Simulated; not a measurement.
Band-structure calculation, with input and output: RbBr

System: RbBr (P4/mmm, 2 atoms in the cell).
Method: DFT, PBE, plane waves, PAW, no spin polarisation.

The structure derives from a Materials Project entry. The geometry comes from this level: r2SCAN (a point of a series of strains). It belongs to a series of runs on one base structure; here: uniaxial_z strain -1.6%. Figures and captions count atoms from 1; the log counts them from 0 in places.

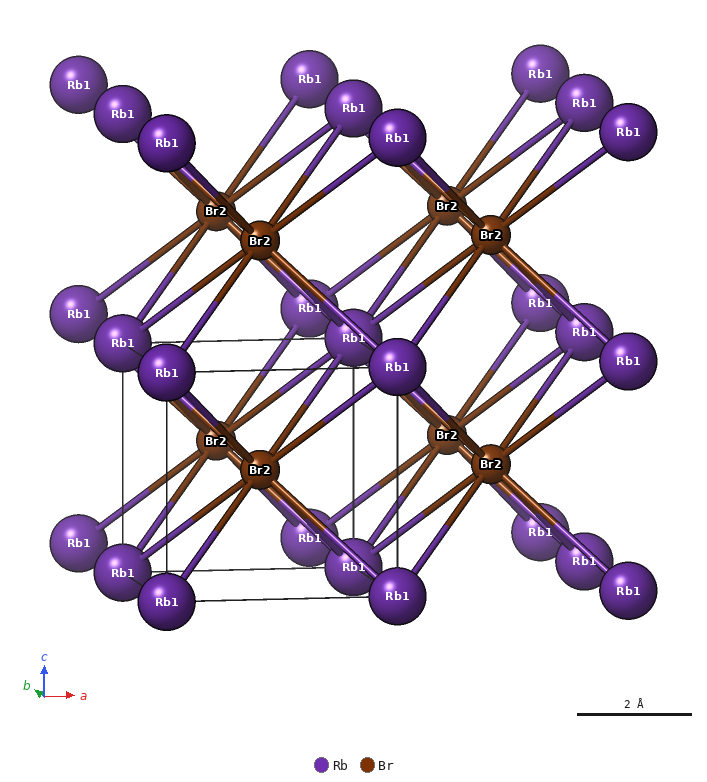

The structure (ball-and-stick view of the cell of the calculation, repeated 2 × 2 × 2, seen slightly off an axis; atoms are numbered from 1 in the order of the input). An atom can appear more than once, as a periodic image. Near neighbours in the periodic cell (some may lie outside the picture): Rb has 8 Br at 3.55 Å; Br has 8 Rb at 3.55 Å.

## Input file
```yaml
crystal:
  lattice:
    - [4.1242532581, 0.0, 0.0]
    - [0.0, 4.1242532581, 0.0]
    - [0.0, 0.0, 4.0566155047]
  atoms:
    - { symbol: Rb, position: [0.0, 0.0, 0.0] }
    - { symbol: Br, position: [0.5, 0.5, 0.5] }
kpoints:
  mp_grid: { grid: [6, 6, 6] }
  band_path:
    path: [[0.0, 0.0, 0.0], [0.0, 0.5, 0.0], [0.5, 0.5, 0.0], [0.5, 0.5, 0.5]]
    npoints: 1
hamiltonian:
  xc: pbe
scf:
  occupations: { method: fermi_dirac, width: 0.02 }
  n_extra_bands: 4
output:
  forces: true
  stress: true
  eigenvalues: true
  write_density: true
  write_potential: true
  elf: true
  volumetric_format: npy
```

Machine: 4 threads of Arm Neoverse V1, 24 GiB of memory available, shared host.

Launch command:
```bash
dft run input.yaml --threads 4 --pin off --max-ram 4608MiB --backend cpu --events-out ev --progress --plain --runs-dir out
```

## What the program printed
```
scf.n_extra_bands = 4 over 8 filled bands (N_el = 16.0): the run solves 12 bands
Engine: dft, aarch64-unknown-linux-gnu
Pseudopotentials: kind: paw
Pseudopotential: Rb, paw, valence charge 9, recommended cutoff 420 eV (normal), Rb.paw
Pseudopotential: Br, paw, valence charge 7, recommended cutoff 420 eV (normal), Br.paw
Functional definition: PBE
  parameter kappa = 0.804
  parameter beta = 0.06672455060314922
  exchange = pbe_x(kappa = kappa, mu = beta*pi^2/3)
  correlation = pbe_c(beta = beta)
Crystal: 2 atoms, lattice volume = 69.001 Å³
Basis set: ecut = 420 eV, 1357 PW (Γ), exchange–correlation on 60×60×60 points (8 copies of the dense FFT grid, shifted against one another)
Bands: 12, of which v1, the nominal top of the filled ones, is band 8 counted from 1 (7 counted from 0)
Symmetry: 16 space group operations
Space group: P4/mmm (ITA 123), of the structure as read, at distance tolerance 4.1e-5 Å
k-points: 40 of 216
Non-local potential: Rb, projectors of the file, l = 0: 3, l = 1: 2, l = 2: 2
Non-local potential: Br, projectors of the file, l = 0: 2, l = 1: 2, l = 2: 2
PAW form: soft (Blöchl's): semilocal exchange-correlation on the pseudo side does not see the compensation charge
PAW one-centre angular grid: Rb, 110 points (default); XC on 64 Gauss nodes
PAW one-centre angular grid: Br, 110 points (default); XC on 64 Gauss nodes
Initial density: superposition of atomic densities (neutral atoms: chi_scale 0, normalization atom), corrected by the library's trained network
Initial wavefunctions: pseudopotential atomic-orbital guess
Functional: x = pbe(κ = 0.804, μ = 0.2195149727645171), c = pbe(β = 0.06672455060314922)
SCF iter   1: F=—  HF=-6053.942453 eV  |F-HF|=—  |Δ(HF+E_count)|=         —  Δρ=3.37e-4  dr2=8.05e-5  ethr=1.77e-3  ⟨swp⟩=8.8  Hψ=3469  notcnv=0
preconditioner: auto → none  [insulator: Δε(μ)=4.089 eV  Ē_g=13.462 eV  σ=0.020 eV  W_gap=1.00  n_scr=6 (ndim 8)  ℏωp=16.7 eV  f_vac=0.000  D(μ)=0.00/eV (n_scr^D=0)  ε∞_Penn≈2.5]
SCF iter   2: F=—  HF=-6053.942811 eV  |F-HF|=—  |Δ(HF+E_count)|=   3.58e-4  Δρ=1.88e-4  dr2=3.25e-5  ethr=5.03e-7  ⟨swp⟩=3.4  Hψ=1541  notcnv=0
SCF iter   3: F=—  HF=-6053.942899 eV  |F-HF|=—  |Δ(HF+E_count)|=   8.80e-5  Δρ=2.01e-4  dr2=4.96e-5  ethr=2.03e-7  ⟨swp⟩=2.0  Hψ=884  notcnv=0
SCF iter   4: F=—  HF=-6053.942884 eV  |F-HF|=—  |Δ(HF+E_count)|=   1.55e-5  Δρ=8.73e-5  dr2=8.78e-6  ethr=2.03e-7  ⟨swp⟩=2.0  Hψ=591  notcnv=0
SCF iter   5: F=—  HF=-6053.942881 eV  |F-HF|=—  |Δ(HF+E_count)|=   2.85e-6  Δρ=2.62e-5  dr2=8.08e-7  ethr=5.49e-8  ⟨swp⟩=2.0  Hψ=582  notcnv=0
SCF iter   6: F=-6053.942881 eV  HF=-6053.942881 eV  |F-HF|=2.53e-8  |Δ(HF+E_count)|=   2.69e-7  Δρ=5.67e-6  dr2=3.37e-8  ethr=6.25e-10  ⟨swp⟩=8.0  Hψ=3264  notcnv=0
SCF 1 converged in 6 iterations: F = -6053.942881 eV  dr2 = 3.37e-8
  greatest PAW one-centre occupation: 0.973 electrons in one spin orbital (limit 2), on the Rb atom at site 0 (counted from 0), in its partial waves of l = 0
```

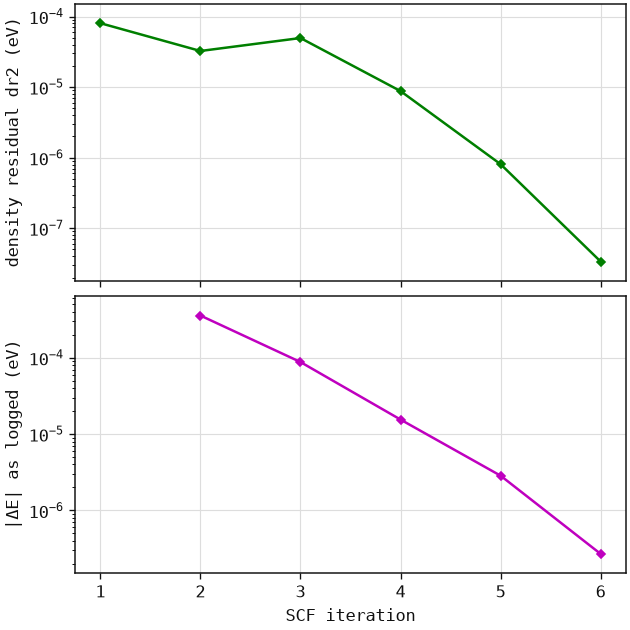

Convergence of the self-consistent field: density residual dr2 and size of the energy change against the SCF iteration. The residual falls almost steadily, with no more than small rises.

```
NSCF: frozen V_eff on 4 k-points
SCF converged after 6 iterations
Free energy (F): -6053.942881 eV
Harris-Foulkes:  -6053.942881 eV  (|F-HF|=2.53e-8)
Internal energy: -6053.942881 eV  (E = F + TS)
E sigma→0 (E₀):  -6053.942881 eV
Fermi energy:    4.988579 eV
--- Per-component energies (eV) ---
  E_band       = -88.559069
  E_kinetic    = 327.357841
  E_local      = -709.120563  (includes V_loc(G=0)·N_el)
  E_nonlocal   = 243.356842
  E_hartree    = 170.266320
  E_xc         = -396.399089
  E_vxc        = -242.179500  (∫ρ·V_xc dr)
  E_paw        = -4864.571957  (= ΣΔE_a)
  E_vpaw       = -48.504176  (= ΣTr[D̂ρ^β])
  E_aug_tail   = -0.000001  (compensation charges beyond the density's cutoff)
  E_ewald      = -824.832273
  E_smearing   = -0.000000  (= −TS)
  E_closure    = -0.000000  (closes the sum)
  Σ components = -6053.942881   (vs F -6053.942881, Δ=0.00e0)
--- Forces (eV/Å), atoms counted from 1 ---
  atom   1  Rb    -0.00000000    -0.00000000     0.00000000
  atom   2  Br     0.00000000     0.00000000     0.00000000
  max |Σ_I F_I| component: 1.17e-29 eV/Å
--- Stress (GPa, compression-positive) ---
        0.966044       0.000000       0.000000
        0.000000       0.966044       0.000000
        0.000000       0.000000       1.470139
  P = ⅓ Tr σ = 1.1341 GPa (11.341 kbar)
--- Band table (eV; the first three rows and the last of 40) ---
  k-point 0: bands = ["-22.1915", "-9.7571", "-6.1734", "-6.1734", "-6.1581", "2.7085", "2.7085", "2.7943", "7.0316", "8.4204", "8.4860", "12.7743"]
  k-point 1: bands = ["-22.1852", "-9.7528", "-6.2056", "-6.1596", "-6.1596", "2.2589", "2.6912", "2.6912", "7.6966", "8.6386", "9.1345", "12.7451"]
  k-point 2: bands = ["-22.1727", "-9.7468", "-6.2894", "-6.1318", "-6.1318", "1.4523", "2.6543", "2.6543", "9.0487", "9.2498", "10.3978", "12.5548"]
  k-point 39: bands = ["-22.1295", "-9.4458", "-6.4308", "-6.3910", "-6.3910", "1.4930", "1.5212", "1.5212", "11.1645", "11.1645", "11.2373", "12.2833"]
```

## File bands.tsv
```
# k_distance	band_0	band_1	band_2	band_3	band_4	band_5	band_6	band_7	band_8	band_9	band_10	band_11
# fermi_ev = 4.988579
# lock_threshold_ev = 1e-6
# [0, 0, 0] at k_distance = 0.000000
# [0, 0.5, 0] at k_distance = 0.761736
# [0.5, 0.5, 0] at k_distance = 1.523472
# [0.5, 0.5, 0.5] at k_distance = 2.297909
# levels_relative_to = fermi_ev
# free_energy_ev = -6053.942881
# largest_residual_norms_ev = 1.470e-3 2.063e-3 1.757e-3 1.496e-3 1.598e-3 2.093e-3 2.408e-3 2.129e-3 1.012e-3 1.994e-3 9.214e-4 1.842e-3
0.000000	-27.180046	-14.745668	-11.161988	-11.161988	-11.146630	-2.280107	-2.280107	-2.194244	2.043057	3.431863	3.497468	7.785749
0.761736	-27.159159	-14.750713	-11.276509	-11.112027	-11.099330	-3.860828	-2.374010	-2.271545	4.774876	5.080137	5.613490	6.605231
1.523472	-27.140116	-14.556768	-11.476415	-11.476415	-11.066729	-3.166528	-3.166528	-2.048470	3.193782	4.221662	5.994283	5.994283
2.297909	-27.118086	-14.434409	-11.419390	-11.379531	-11.379531	-3.495622	-3.467372	-3.467372	6.175957	6.175957	6.248711	7.294708
```

## File rho_z.tsv
```
# z_ang	rho[e/angstrom^3]
# format = dft-planar-average/11
# lattice	4.124253258	0.000000000	0.000000000
# lattice	0.000000000	4.124253258	0.000000000
# lattice	0.000000000	0.000000000	4.056615505
# sites	2
# site	37	0.000000000	0.000000000	0.000000000
# site	35	2.062126629	2.062126629	2.028307752
0.000000	3.368308e-1
0.135221	3.342562e-1
0.270441	3.224754e-1
0.405662	2.948312e-1
0.540882	2.518247e-1
0.676103	2.037668e-1
0.811323	1.644680e-1
0.946544	1.436565e-1
1.081764	1.442616e-1
1.216985	1.633377e-1
1.352205	1.930410e-1
1.487426	2.223634e-1
1.622646	2.422097e-1
1.757867	2.507189e-1
1.893087	2.524129e-1
2.028308	2.523561e-1
2.163528	2.524129e-1
2.298749	2.507189e-1
2.433969	2.422097e-1
2.569190	2.223634e-1
2.704410	1.930410e-1
2.839631	1.633377e-1
2.974851	1.442616e-1
3.110072	1.436565e-1
3.245292	1.644680e-1
3.380513	2.037668e-1
3.515733	2.518247e-1
3.650954	2.948312e-1
3.786174	3.224754e-1
3.921395	3.342562e-1
```

## File v_z.tsv
```
# z_ang	v_es[eV]	v_tot[eV]
# format = dft-planar-average/11
# xc	pbe
# density_cutoff_ev	1680
# datasets	Rb=:simpson_from_first_knot:soft	Br=:simpson_from_first_knot:soft
# lattice	4.124253258	0.000000000	0.000000000
# lattice	0.000000000	4.124253258	0.000000000
# lattice	0.000000000	0.000000000	4.056615505
# sites	2
# site	37	0.000000000	0.000000000	0.000000000
# site	35	2.062126629	2.062126629	2.028307752
0.000000	-5.626583e0	-1.411706e1
0.135221	-5.032353e0	-1.336029e1
0.270441	-3.389429e0	-1.157043e1
0.405662	-1.090484e0	-9.195584e0
0.540882	1.324117e0	-6.601779e0
0.676103	3.354670e0	-4.413969e0
0.811323	4.734081e0	-2.886866e0
0.946544	5.490710e0	-2.061750e0
1.081764	5.764769e0	-1.815339e0
1.216985	5.421819e0	-2.282946e0
1.352205	4.339309e0	-3.574018e0
1.487426	2.805263e0	-5.387461e0
1.622646	1.274888e0	-7.343121e0
1.757867	6.824891e-2	-8.954023e0
1.893087	-6.818539e-1	-1.005353e1
2.028308	-9.346211e-1	-1.049922e1
2.163528	-6.818539e-1	-1.005353e1
2.298749	6.824891e-2	-8.954023e0
2.433969	1.274888e0	-7.343121e0
2.569190	2.805263e0	-5.387461e0
2.704410	4.339309e0	-3.574018e0
2.839631	5.421819e0	-2.282946e0
2.974851	5.764769e0	-1.815339e0
3.110072	5.490710e0	-2.061750e0
3.245292	4.734081e0	-2.886866e0
3.380513	3.354670e0	-4.413969e0
3.515733	1.324117e0	-6.601779e0
3.650954	-1.090484e0	-9.195584e0
3.786174	-3.389429e0	-1.157043e1
3.921395	-5.032353e0	-1.336029e1
```

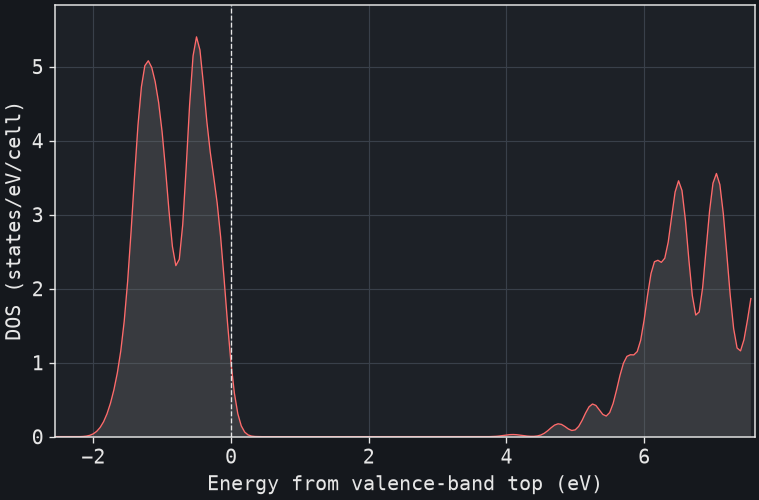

Density of states (the curve is built from the levels of the k mesh with Gaussians 0.3 eV wide, which also blur the band edges), with energies from the valence-band top. There is a gap of 4.09 eV on the k-point mesh. Small ripples come from the finite k-point mesh.

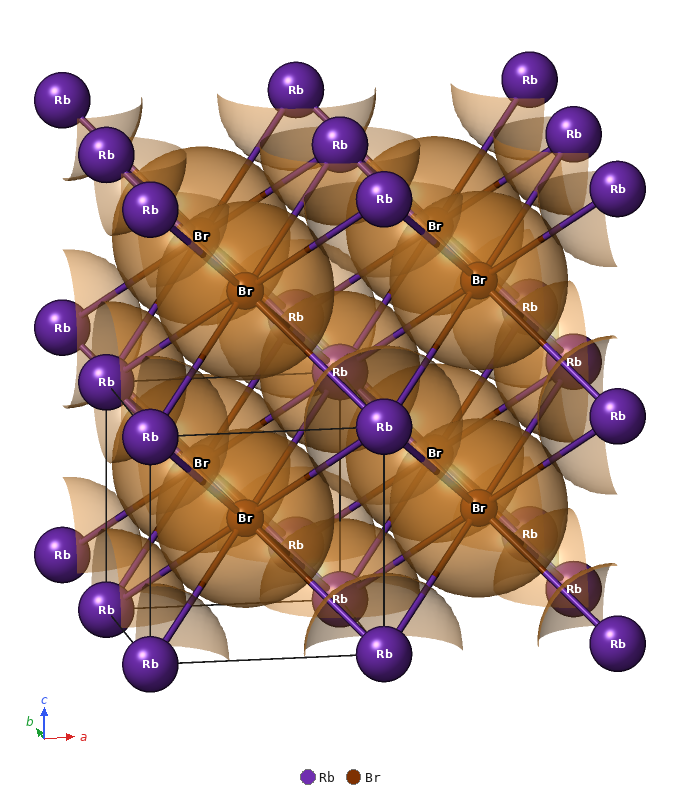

Isosurface of the valence pseudo-density at 0.1 e/Å³ (orange), seen slightly off an axis. Sticks mark near contacts. The outline is the cell set on symmetry axes. At this value the density breaks into separate islands; it holds about 90 % of the electrons treated as valence (semicore included). It is pinched off along the Rb–Br (3.55 Å) contacts. On the grid the lowest density along these lines, outside the cores, is 0.06 e/Å³ (Rb–Br, 3.55 Å). The fields are those of the smooth PAW valence density.

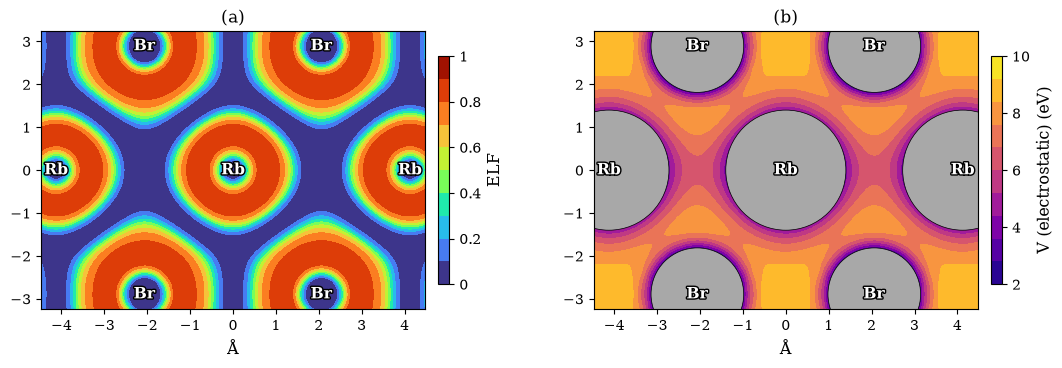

(a) electron localisation function; (b) electrostatic potential (local pseudopotential plus Hartree) felt by an electron on the (101̄) plane of the conventional cell. Grey discs, where drawn, cover atomic cores. Atoms in the plane: Rb and Br. Rb–Br (3.55 Å): the ELF is about 0.05 at the midpoint, which marks two separate closed shells. The strong features right at Rb lie inside the PAW spheres (semicore, d or f shells) and say nothing about bonding. Outside the cores the potential energy rises away from the atoms and is highest about 1.9 Å from the nearest atoms; outside the discs it spans about 6 eV, and its zero is arbitrary.

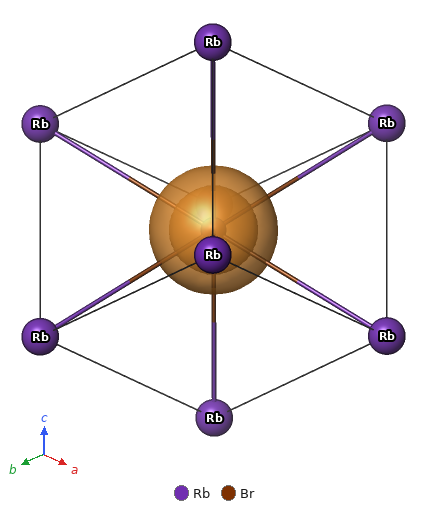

Isosurface of the ELF at 0.85 (orange), seen at an oblique angle. Only the valence region is drawn (cores and ρ < 0.01 e/Å³ removed). Sticks mark near contacts. The outline is the cell set on symmetry axes.

## Summary

```tsv
quantity	value
outcome	converged
space group (tolerance 0.01 Å)	P4/mmm (123)
electrons treated	16
free energy	−6053.9429 eV
Fermi energy	4.989 eV
gap on the k-point mesh	4.09 eV
pressure	1.13 GPa
largest force (length of the vector)	under 0.001 eV/Å
wall time	1.3 s (CPU time 4 s)
peak memory	0.33 GiB
```
